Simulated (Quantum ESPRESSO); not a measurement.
# Energy of ZrC along an even scaling of the cell

System: ZrC (P6₃/mmc, 4 atoms in the cell).
Method: Kohn-Sham DFT of a periodic cell, PBEsol, GBRV 1.5 PBEsol, no spin polarisation (Quantum ESPRESSO 7.5).

The 7 runs differ only in the geometry, by an even scaling of the cell at fixed fractional positions. The structure derives from a Materials Project entry.

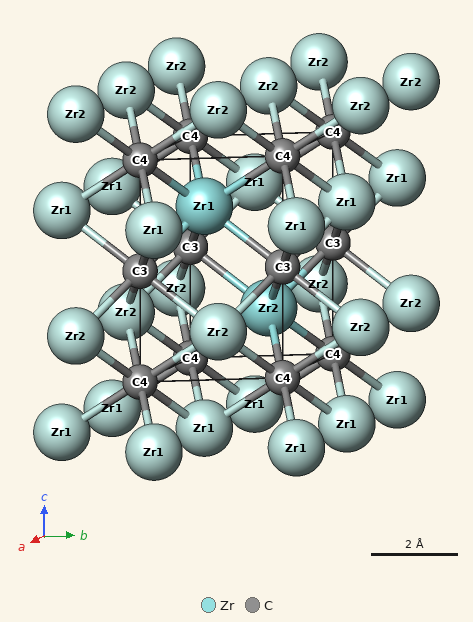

Figure 1. The structure of run 4 (ball-and-stick view of the cell of the calculation, seen slightly off an axis; neighbours outside the cell are drawn fainter; atoms are numbered from 1 in the order of the input). An atom can appear more than once, as a periodic image.

### Input file of run 4
```
&CONTROL
  calculation = 'scf'
  prefix = 'pwscf'
  outdir = './tmp'
  pseudo_dir = './pseudo'
  tprnfor = .true.
  tstress = .true.
  disk_io = 'low'
/
&SYSTEM
  ibrav = 0
  celldm(1) = 8
  nat = 4
  ntyp = 2
  ecutwfc = 45
  ecutrho = 360
  nbnd = 24
  occupations = 'smearing'
  smearing = 'fd'
  degauss = 0.00367493
/
&ELECTRONS
  conv_thr = 8d-10
  electron_maxstep = 120
  mixing_beta = 0.5
/
ATOMIC_SPECIES
Zr    91.2240 zr_pbesol_v1.uspp.F.UPF
C     12.0110 c_pbesol_v1.2.uspp.F.UPF
CELL_PARAMETERS alat
  0.8011201639836   0.0000000000000   0.0000000000000
 -0.4005600819918   0.6937904134912   0.0000000000000
  0.0000000000000   0.0000000000000   1.2495939193444
ATOMIC_POSITIONS crystal
Zr     0.6666666667    0.3333333333    0.7500000000
Zr     0.3333333333    0.6666666667    0.2500000000
C      0.0000000000    0.0000000000    0.5000000000
C      0.0000000000    0.0000000000    0.0000000000
K_POINTS automatic
9 9 5 0 0 0
```

### File pp_density.in of run 4
```
&INPUTPP
  prefix = 'pwscf'
  outdir = './tmp'
  filplot = 'density.dat'
  plot_num = 0
/
&PLOT
  nfile = 1
  filepp(1) = 'density.dat'
  iflag = 3
  output_format = 6
  fileout = 'density.cube'
/
```

### File pp_potential.in of run 4
```
&INPUTPP
  prefix = 'pwscf'
  outdir = './tmp'
  filplot = 'potential.dat'
  plot_num = 11
/
&PLOT
  nfile = 1
  filepp(1) = 'potential.dat'
  iflag = 3
  output_format = 6
  fileout = 'potential.cube'
/
```

Command:
```bash
OMP_NUM_THREADS=1 mpirun -n 2 pw.x -nk 2 -in pw.in > pw.out
OMP_NUM_THREADS=1 mpirun -n 1 pp.x -in pp_density.in > pp_density.out
OMP_NUM_THREADS=1 mpirun -n 1 pp.x -in pp_potential.in > pp_potential.out
```

Lattice vectors (Å) and fractional positions of run 4:
```
   3.391476    0.000000    0.000000
  -1.695738    2.937105    0.000000
   0.000000    0.000000    5.290053
Zr  0.666667  0.333333  0.750000
Zr  0.333333  0.666667  0.250000
C   0.000000  0.000000  0.500000
C   0.000000  0.000000  0.000000
```

Run 6 has the same physical settings and fractional positions; its lattice vectors (Å) are:
```
   3.436106    0.000000    0.000000
  -1.718053    2.975755    0.000000
   0.000000    0.000000    5.359667
```

### Results, with one run withheld

```tsv
run	volume per atom (Å³)	free energy per atom, from the lowest run given (meV)	pressure (GPa)
1	12.383	5.96	6.19
2	12.647	0.00	0.98
3	12.910	2.20	−3.72
4	13.174	11.71	−7.94
5	13.437	27.83	−11.74
6	13.701	?	?
7	13.964	77.26	−18.23
```

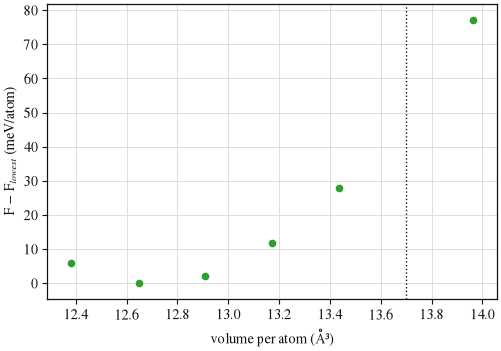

Figure 2. Free energy per atom of the runs given; the dotted line marks run 6.

Estimate the energy of run 6 from the others.

A cubic polynomial in V^(−2/3) (the Birch–Murnaghan form), fitted to the 6 runs given, misses them by at most 0.02 meV per atom. With x = V^(−2/3) − 0.18024 Å⁻², it reads F = 7.0813 − 4229 x + 6.1468e+05 x² + 1.7304e+05 x³ (meV per atom). At run 6 it gives 49.91 meV per atom, and the run itself gives 49.87. The slope of the fit gives a pressure −dF/dV of −15.09 GPa there, and the run prints −15.16 GPa. The two needn't agree exactly: the fit is approximate, and the printed stress carries an error of its own. The fit has its minimum at 12.704 Å³ per atom, where V d²F/dV² gives 233 GPa. Cell shape and fractional positions are held, so this is the stiffness under even scaling; the relaxed bulk modulus wasn't computed.

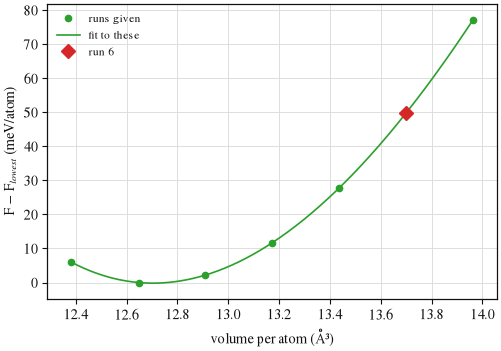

Figure 3. The fit and the withheld run.

### Some lines of the output (run 6)
```
[...]
     total energy              =    -221.31110065 Ry
     total energy              =    -221.41282304 Ry
     total energy              =    -221.42043773 Ry
     total energy              =    -221.42242768 Ry
     total energy              =    -221.42259505 Ry
     total energy              =    -221.42260390 Ry
     total energy              =    -221.42260479 Ry
     total energy              =    -221.42260472 Ry
     total energy              =    -221.42260474 Ry
     the Fermi energy is    14.3094 ev
!    total energy              =    -221.42260474 Ry
     The total energy is F=E-TS. E is the sum of the following terms:
     Computing stress (Cartesian axis) and pressure
          total   stress  (Ry/bohr**3)                   (kbar)     P=     -151.58
```

Notes on the run: negative rho.

Cost: 7 timed runs behind this (PBEsol single point; inputs of 4 atoms) took 15 to 17 s of wall time each (median 15 s), on 2 MPI ranks of Arm Neoverse V2. The hosts were shared with other jobs.
